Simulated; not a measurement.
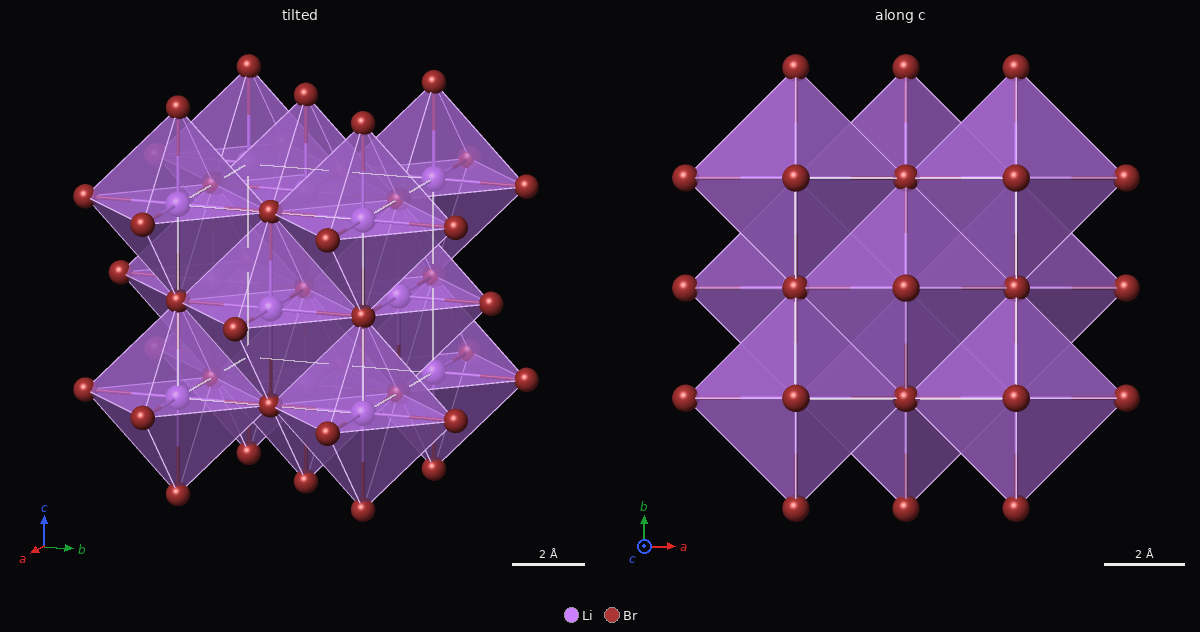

The crystal in a polyhedral representation, seen slightly off an axis and along the c axis. The parallelepiped is the conventional unit cell. Some neighbours outside the box are added.

LiBr, space group Fm-3m (No. 225), a = 5.56 Å, b = 5.56 Å, c = 5.56 Å, α = 90.00°, β = 90.00°, γ = 90.00°.

Electronic-structure method: DFT PBE, scalar-relativistic, plane waves, PAW. Parameters: plane-wave cutoff 420 eV, k-points about 0.24 Å⁻¹ apart, Gaussian smearing of 0.02 eV, no spin polarisation.

### Is the electronic structure metallic or gapped?

An insulator at this level, with a gap of 4.81 eV on the k-mesh (the true edges may lie between mesh points, so the gap can be somewhat smaller).

### What is the pressure at this volume?

The computed pressure is -0.6 GPa (stretched: it would shrink).

The structure was taken from a structure as deposited in the Crystallography Open Database. The cell was then strained or its atoms displaced on purpose. It was the input of a calculation with the program.

Timing: the PBE single point behind this (2 atoms in its input) needed 1.1 s (wall time) on one thread (processor not recorded). The program was a development build.
